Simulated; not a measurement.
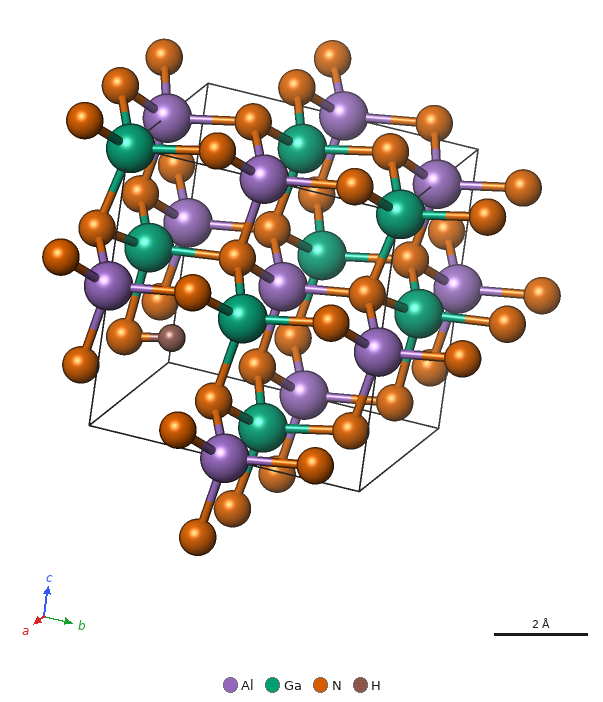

The starting structure (ball-and-stick view of the cell of the calculation, seen slightly off an axis; bonded neighbours outside the cell are drawn too).

# Nudged elastic band of Al$_{4}$Ga$_{4}$HN$_{8}$ (charge +1) (part 1 of 3)

The run: nudged elastic band of Al$_{4}$Ga$_{4}$HN$_{8}$ (defect cell, 17 atoms in the cell, total charge +1). Method and program: DFT PBE, scalar-relativistic, plane waves, PAW, no spin polarisation.

The structure derives from a Materials Project entry. It belongs to a series of runs on one base structure; here: climbing-image band for the jump of H by 1.26 A.

**The program's output**
```
Warning: neb: disabling space-group detection — the band's intermediate images generally break the endpoint symmetry, so no spatial operation reduces the k-mesh or symmetrises the density, except that a semilocal band can use its path's symmetry ahead of convergence; time reversal is kept, so that k and −k are solved as one point where they differ and the mesh holds both, and exact exchange and, on two spinor components, a DFT+U term hold to it where the run has them: on two components no moment then forms, and a state that bears one, which a typed moment (crystal.atoms[].spin; refused beside efield: under a hybrid functional) reaches, can lie lower, under hf by electronvolts; crystal.symmetry.detect: false (a key that needs symmetry detection or time reversal refuses this as the deck is read) with time_reversal: false beside it drops time reversal too
Engine: dft, x86_64-unknown-linux-gnu
Pseudopotentials: kind: paw
Pseudopotential: Al, paw, valence charge 3, recommended cutoff 420 eV (normal), Al.paw
Pseudopotential: Ga, paw, valence charge 13, recommended cutoff 420 eV (normal), Ga.paw
Pseudopotential: N, paw, valence charge 5, recommended cutoff 420 eV (normal), N.paw
Pseudopotential: H, paw, valence charge 1, recommended cutoff 420 eV (normal), H.paw
Functional definition: PBE
  parameter kappa = 0.804
  parameter beta = 0.06672455060314922
  exchange = pbe_x(kappa = kappa, mu = beta*pi^2/3)
  correlation = pbe_c(beta = beta)
parallel-image band execution: 3 concurrent image workers
NEB image 0
Crystal: 17 atoms, lattice volume = 179.203 Å³
Basis set: ecut = 420 eV, 3495 PW (Γ), exchange–correlation on 90×90×90 points (8 copies of the dense FFT grid, shifted against one another)
Bands: 69, of which v1, the nominal top of the filled ones, is band 52 counted from 1 (51 counted from 0)
Symmetry: 1 space group operations
k-points: 14 of 27 (time reversal used)
Non-local potential: Al, projectors of the file, l = 0: 2, l = 1: 2, l = 2: 1
Non-local potential: Ga, projectors of the file, l = 0: 2, l = 1: 2, l = 2: 3, l = 3: 1
Non-local potential: N, projectors of the file, l = 0: 2, l = 1: 2, l = 2: 1
Non-local potential: H, projectors of the file, l = 0: 2, l = 1: 1
PAW form: soft (Blöchl's): semilocal exchange-correlation on the pseudo side does not see the compensation charge
PAW one-centre angular grid: Al, 110 points (default); XC on 64 Gauss nodes
PAW one-centre angular grid: Ga, 590 points (default); XC on 64 Gauss nodes
PAW one-centre angular grid: N, 110 points (default); XC on 64 Gauss nodes
PAW one-centre angular grid: H, 110 points (default); XC on 64 Gauss nodes
Initial density: superposition of atomic densities (neutral atoms scaled as one to the charged cell's electrons: chi_scale 0, normalization atom), corrected by the library's trained network
Initial wavefunctions: pseudopotential atomic-orbital guess
Functional: x = pbe(κ = 0.804, μ = 0.2195149727645171), c = pbe(β = 0.06672455060314922)
SCF iter   1: F=—  HF=-20393.351930 eV  |F-HF|=—  |Δ(HF+E_count)|=         —  Δρ=3.14e-2  dr2=1.36e0  ethr=1.77e-3  ⟨swp⟩=6.1  Hψ=3891  notcnv=0  defer=59
preconditioner: auto → Resta (q_TF=auto, 2.492 Å⁻¹)  ε∞=4.0  [insulator: Δε(μ)=2.664 eV  Ē_g=16.286 eV  σ=0.020 eV  W_gap=1.00  n_scr=58 (ndim 8)  ℏωp=28.3 eV  f_vac=0.000  D(μ)=0.00/eV (n_scr^D=0)  ε∞_Penn≈4.0]
SCF iter   2: F=—  HF=-20392.852606 eV  |F-HF|=—  |Δ(HF+E_count)|=   4.99e-1  Δρ=9.19e-3  dr2=1.79e-1  ethr=1.31e-3  ⟨swp⟩=2.6  Hψ=1883  notcnv=0  defer=149
SCF iter   3: F=—  HF=-20392.758569 eV  |F-HF|=—  |Δ(HF+E_count)|=   9.40e-2  Δρ=4.42e-3  dr2=4.31e-2  ethr=1.72e-4  ⟨swp⟩=2.0  Hψ=1612  notcnv=0  defer=149
SCF iter   4: F=—  HF=-20392.748173 eV  |F-HF|=—  |Δ(HF+E_count)|=   1.04e-2  Δρ=1.40e-3  dr2=2.22e-3  ethr=4.15e-5  ⟨swp⟩=2.9  Hψ=1670  notcnv=0  defer=149
SCF iter   5: F=—  HF=-20392.751106 eV  |F-HF|=—  |Δ(HF+E_count)|=   2.93e-3  Δρ=8.07e-4  dr2=8.68e-4  ethr=2.13e-6  ⟨swp⟩=2.0  Hψ=1628  notcnv=0  defer=149
SCF iter   6: F=—  HF=-20392.750990 eV  |F-HF|=—  |Δ(HF+E_count)|=   1.16e-4  Δρ=9.96e-5  dr2=1.81e-5  ethr=8.34e-7  ⟨swp⟩=2.2  Hψ=1500  notcnv=0  defer=149
SCF iter   7: F=—  HF=-20392.751057 eV  |F-HF|=—  |Δ(HF+E_count)|=   6.66e-5  Δρ=6.47e-5  dr2=6.98e-6  ethr=1.74e-8  ⟨swp⟩=2.0  Hψ=1694  notcnv=0  defer=149
SCF iter   8: F=—  HF=-20392.751057 eV  |F-HF|=—  |Δ(HF+E_count)|=   3.32e-8  Δρ=1.93e-5  dr2=7.60e-7  ethr=6.71e-9  ⟨swp⟩=2.2  Hψ=1542  notcnv=0  defer=149
SCF iter   9: F=-20392.751057 eV  HF=-20392.751057 eV  |F-HF|=1.08e-9  |Δ(HF+E_count)|=   8.96e-8  Δρ=3.35e-6  dr2=2.61e-8  ethr=9.62e-11  ⟨swp⟩=5.0  Hψ=3385  notcnv=0
SCF 1 converged in 9 iterations: F = -20392.751057 eV  dr2 = 2.61e-8
  greatest PAW one-centre occupation: 0.995 electrons in one spin orbital (limit 2), on the Ga atom at site 5 (counted from 0), in its partial waves of l = 2
NSCF: frozen V_eff on 14 k-points
NEB image 4
SCF iter   1: F=—  HF=-20393.351852 eV  |F-HF|=—  |Δ(HF+E_count)|=         —  Δρ=3.14e-2  dr2=1.36e0  ethr=1.77e-3  ⟨swp⟩=6.1  Hψ=3917  notcnv=0  defer=62
SCF iter   2: F=—  HF=-20392.852586 eV  |F-HF|=—  |Δ(HF+E_count)|=   4.99e-1  Δρ=9.19e-3  dr2=1.79e-1  ethr=1.31e-3  ⟨swp⟩=2.6  Hψ=1884  notcnv=0  defer=149
SCF iter   3: F=—  HF=-20392.758545 eV  |F-HF|=—  |Δ(HF+E_count)|=   9.40e-2  Δρ=4.42e-3  dr2=4.31e-2  ethr=1.72e-4  ⟨swp⟩=2.0  Hψ=1612  notcnv=0  defer=149
SCF iter   4: F=—  HF=-20392.748164 eV  |F-HF|=—  |Δ(HF+E_count)|=   1.04e-2  Δρ=1.40e-3  dr2=2.21e-3  ethr=4.15e-5  ⟨swp⟩=2.9  Hψ=1664  notcnv=0  defer=149
SCF iter   5: F=—  HF=-20392.751099 eV  |F-HF|=—  |Δ(HF+E_count)|=   2.94e-3  Δρ=8.01e-4  dr2=8.54e-4  ethr=2.13e-6  ⟨swp⟩=2.0  Hψ=1628  notcnv=0  defer=149
SCF iter   6: F=—  HF=-20392.750984 eV  |F-HF|=—  |Δ(HF+E_count)|=   1.14e-4  Δρ=9.90e-5  dr2=1.80e-5  ethr=8.21e-7  ⟨swp⟩=2.2  Hψ=1500  notcnv=0  defer=149
SCF iter   7: F=—  HF=-20392.751057 eV  |F-HF|=—  |Δ(HF+E_count)|=   7.25e-5  Δρ=6.53e-5  dr2=7.13e-6  ethr=1.73e-8  ⟨swp⟩=2.0  Hψ=1694  notcnv=0  defer=149
SCF iter   8: F=—  HF=-20392.751057 eV  |F-HF|=—  |Δ(HF+E_count)|=   1.47e-7  Δρ=1.87e-5  dr2=7.24e-7  ethr=6.86e-9  ⟨swp⟩=2.2  Hψ=1542  notcnv=0  defer=149
SCF iter   9: F=-20392.751057 eV  HF=-20392.751057 eV  |F-HF|=1.23e-9  |Δ(HF+E_count)|=   9.69e-8  Δρ=3.29e-6  dr2=2.46e-8  ethr=9.62e-11  ⟨swp⟩=5.0  Hψ=3325  notcnv=0
SCF 2 converged in 9 iterations: F = -20392.751057 eV  dr2 = 2.46e-8
  greatest PAW one-centre occupation: 0.995 electrons in one spin orbital (limit 2), on the Ga atom at site 4 (counted from 0), in its partial waves of l = 2
NSCF: frozen V_eff on 14 k-points
NEB end point (image 0): max|allowed force component| = 1.533e-2 eV/Å (the criterion of neb.relax_end_points is 1.000e-2)
NEB end point (image 4): max|allowed force component| = 1.533e-2 eV/Å (the criterion of neb.relax_end_points is 1.000e-2)
NEB image 1
SCF iter   1: F=—  HF=-20392.611234 eV  |F-HF|=—  |Δ(HF+E_count)|=         —  Δρ=3.17e-2  dr2=1.46e0  ethr=1.77e-3  ⟨swp⟩=6.1  Hψ=3867  notcnv=0  defer=60
preconditioner: auto → Resta (q_TF=auto, 2.492 Å⁻¹)  ε∞=4.1  [insulator: Δε(μ)=2.529 eV  Ē_g=16.151 eV  σ=0.020 eV  W_gap=1.00  n_scr=58 (ndim 8)  ℏωp=28.3 eV  f_vac=0.000  D(μ)=0.00/eV (n_scr^D=0)  ε∞_Penn≈4.1]
SCF iter   2: F=—  HF=-20392.089596 eV  |F-HF|=—  |Δ(HF+E_count)|=   5.22e-1  Δρ=9.83e-3  dr2=2.38e-1  ethr=1.40e-3  ⟨swp⟩=2.2  Hψ=1885  notcnv=0  defer=134
SCF iter   3: F=—  HF=-20391.978781 eV  |F-HF|=—  |Δ(HF+E_count)|=   1.11e-1  Δρ=4.57e-3  dr2=5.50e-2  ethr=2.29e-4  ⟨swp⟩=2.1  Hψ=1635  notcnv=0  defer=134
SCF iter   4: F=—  HF=-20391.963673 eV  |F-HF|=—  |Δ(HF+E_count)|=   1.51e-2  Δρ=1.80e-3  dr2=4.34e-3  ethr=5.29e-5  ⟨swp⟩=3.0  Hψ=1699  notcnv=0  defer=134
SCF iter   5: F=—  HF=-20391.965320 eV  |F-HF|=—  |Δ(HF+E_count)|=   1.65e-3  Δρ=2.45e-4  dr2=1.61e-4  ethr=4.17e-6  ⟨swp⟩=2.0  Hψ=1881  notcnv=0  defer=134
SCF iter   6: F=—  HF=-20391.965295 eV  |F-HF|=—  |Δ(HF+E_count)|=   2.50e-5  Δρ=8.08e-5  dr2=2.26e-5  ethr=1.55e-7  ⟨swp⟩=2.2  Hψ=1590  notcnv=0  defer=134
SCF iter   7: F=—  HF=-20391.965300 eV  |F-HF|=—  |Δ(HF+E_count)|=   5.49e-6  Δρ=2.77e-5  dr2=1.36e-6  ethr=2.17e-8  ⟨swp⟩=2.0  Hψ=1549  notcnv=0  defer=134
SCF iter   8: F=—  HF=-20391.965300 eV  |F-HF|=—  |Δ(HF+E_count)|=   7.51e-7  Δρ=1.46e-5  dr2=3.09e-7  ethr=1.31e-9  ⟨swp⟩=2.0  Hψ=1560  notcnv=0  defer=134
SCF iter   9: F=-20391.965299 eV  HF=-20391.965299 eV  |F-HF|=3.35e-8  |Δ(HF+E_count)|=   2.07e-7  Δρ=4.27e-6  dr2=4.12e-8  ethr=9.62e-11  ⟨swp⟩=4.0  Hψ=3200  notcnv=0
SCF 3 converged in 9 iterations: F = -20391.965299 eV  dr2 = 4.12e-8
  greatest PAW one-centre occupation: 0.995 electrons in one spin orbital (limit 2), on the Ga atom at site 6 (counted from 0), in its partial waves of l = 2
NEB image 2
SCF iter   1: F=—  HF=-20392.122586 eV  |F-HF|=—  |Δ(HF+E_count)|=         —  Δρ=3.26e-2  dr2=1.64e0  ethr=1.77e-3  ⟨swp⟩=6.4  Hψ=3832  notcnv=0  defer=65
preconditioner: auto → Resta (q_TF=auto, 2.492 Å⁻¹)  ε∞=4.1  [insulator: Δε(μ)=2.317 eV  Ē_g=16.110 eV  σ=0.020 eV  W_gap=1.00  n_scr=58 (ndim 8)  ℏωp=28.3 eV  f_vac=0.000  D(μ)=0.00/eV (n_scr^D=0)  ε∞_Penn≈4.1]
SCF iter   2: F=—  HF=-20391.554995 eV  |F-HF|=—  |Δ(HF+E_count)|=   5.68e-1  Δρ=1.07e-2  dr2=3.07e-1  ethr=1.58e-3  ⟨swp⟩=2.3  Hψ=1845  notcnv=0  defer=136
SCF iter   3: F=—  HF=-20391.421878 eV  |F-HF|=—  |Δ(HF+E_count)|=   1.33e-1  Δρ=4.99e-3  dr2=7.04e-2  ethr=2.96e-4  ⟨swp⟩=2.0  Hψ=1629  notcnv=0  defer=136
SCF iter   4: F=—  HF=-20391.400108 eV  |F-HF|=—  |Δ(HF+E_count)|=   2.18e-2  Δρ=2.06e-3  dr2=6.62e-3  ethr=6.77e-5  ⟨swp⟩=3.0  Hψ=1800  notcnv=0  defer=136
SCF iter   5: F=—  HF=-20391.400471 eV  |F-HF|=—  |Δ(HF+E_count)|=   3.63e-4  Δρ=2.73e-4  dr2=2.35e-4  ethr=6.36e-6  ⟨swp⟩=2.0  Hψ=1723  notcnv=0  defer=136
SCF iter   6: F=—  HF=-20391.400423 eV  |F-HF|=—  |Δ(HF+E_count)|=   4.82e-5  Δρ=9.97e-5  dr2=3.48e-5  ethr=2.26e-7  ⟨swp⟩=2.0  Hψ=1533  notcnv=0  defer=136
SCF iter   7: F=—  HF=-20391.400393 eV  |F-HF|=—  |Δ(HF+E_count)|=   2.94e-5  Δρ=2.05e-5  dr2=1.03e-6  ethr=3.34e-8  ⟨swp⟩=2.0  Hψ=1470  notcnv=0  defer=136
SCF iter   8: F=—  HF=-20391.400393 eV  |F-HF|=—  |Δ(HF+E_count)|=   1.44e-8  Δρ=8.56e-6  dr2=9.78e-8  ethr=9.62e-11  ⟨swp⟩=4.0  Hψ=3206  notcnv=0
SCF iter   9: F=-20391.400393 eV  HF=-20391.400393 eV  |F-HF|=5.89e-8  |Δ(HF+E_count)|=   5.84e-8  Δρ=4.37e-6  dr2=2.36e-8  ethr=9.40e-11  ⟨swp⟩=4.0  Hψ=3197  notcnv=0
SCF 4 converged in 9 iterations: F = -20391.400393 eV  dr2 = 2.36e-8
NEB image 3
SCF iter   1: F=—  HF=-20392.611299 eV  |F-HF|=—  |Δ(HF+E_count)|=         —  Δρ=3.17e-2  dr2=1.46e0  ethr=1.77e-3  ⟨swp⟩=6.1  Hψ=3873  notcnv=0  defer=59
SCF iter   2: F=—  HF=-20392.089602 eV  |F-HF|=—  |Δ(HF+E_count)|=   5.22e-1  Δρ=9.83e-3  dr2=2.38e-1  ethr=1.40e-3  ⟨swp⟩=2.2  Hψ=1886  notcnv=0  defer=134
SCF iter   3: F=—  HF=-20391.978762 eV  |F-HF|=—  |Δ(HF+E_count)|=   1.11e-1  Δρ=4.57e-3  dr2=5.49e-2  ethr=2.29e-4  ⟨swp⟩=2.1  Hψ=1635  notcnv=0  defer=134
SCF iter   4: F=—  HF=-20391.963676 eV  |F-HF|=—  |Δ(HF+E_count)|=   1.51e-2  Δρ=1.80e-3  dr2=4.33e-3  ethr=5.28e-5  ⟨swp⟩=3.0  Hψ=1695  notcnv=0  defer=134
SCF iter   5: F=—  HF=-20391.965322 eV  |F-HF|=—  |Δ(HF+E_count)|=   1.65e-3  Δρ=2.45e-4  dr2=1.61e-4  ethr=4.17e-6  ⟨swp⟩=2.0  Hψ=1881  notcnv=0  defer=134
SCF iter   6: F=—  HF=-20391.965289 eV  |F-HF|=—  |Δ(HF+E_count)|=   3.27e-5  Δρ=8.06e-5  dr2=2.26e-5  ethr=1.55e-7  ⟨swp⟩=2.2  Hψ=1617  notcnv=0  defer=134
SCF iter   7: F=—  HF=-20391.965300 eV  |F-HF|=—  |Δ(HF+E_count)|=   1.07e-5  Δρ=2.49e-5  dr2=1.18e-6  ethr=2.17e-8  ⟨swp⟩=2.0  Hψ=1541  notcnv=0  defer=134
SCF iter   8: F=—  HF=-20391.965300 eV  |F-HF|=—  |Δ(HF+E_count)|=   4.52e-7  Δρ=1.51e-5  dr2=3.01e-7  ethr=1.13e-9  ⟨swp⟩=2.0  Hψ=1559  notcnv=0  defer=134
SCF iter   9: F=-20391.965299 eV  HF=-20391.965299 eV  |F-HF|=3.80e-8  |Δ(HF+E_count)|=   2.52e-7  Δρ=4.26e-6  dr2=3.83e-8  ethr=9.62e-11  ⟨swp⟩=4.0  Hψ=3200  notcnv=0
SCF 5 converged in 9 iterations: F = -20391.965299 eV  dr2 = 3.83e-8
NEB iter   1: max|band force component| = 2.015e0 eV/Å  barrier→ = 1.3507 eV  barrier← = 1.3507 eV  Δτ_max = 0.1510 Å  (45 SCF iters)
NEB image 1
Initial density: handed on by an earlier stage of this run
Initial wavefunctions: those handed on with the density
iter 1 solved again at ethr=7.04e-5 eV; its pass at ethr=3.10e-3 eV (dr2=7.32e-2 eV) is discarded
```

A run of the PBE path search behind this (17 atoms in its input) needed 72 s of wall time on 4 threads of Intel Xeon Platinum 8488C (Sapphire Rapids), with a peak memory of 1.2 GiB. Launch command: `dft run input.yaml --threads 4 --pin off --max-ram 8192MiB --backend cpu --events-out ev --progress --plain --runs-dir out`. The host was shared, and the program was a development build.
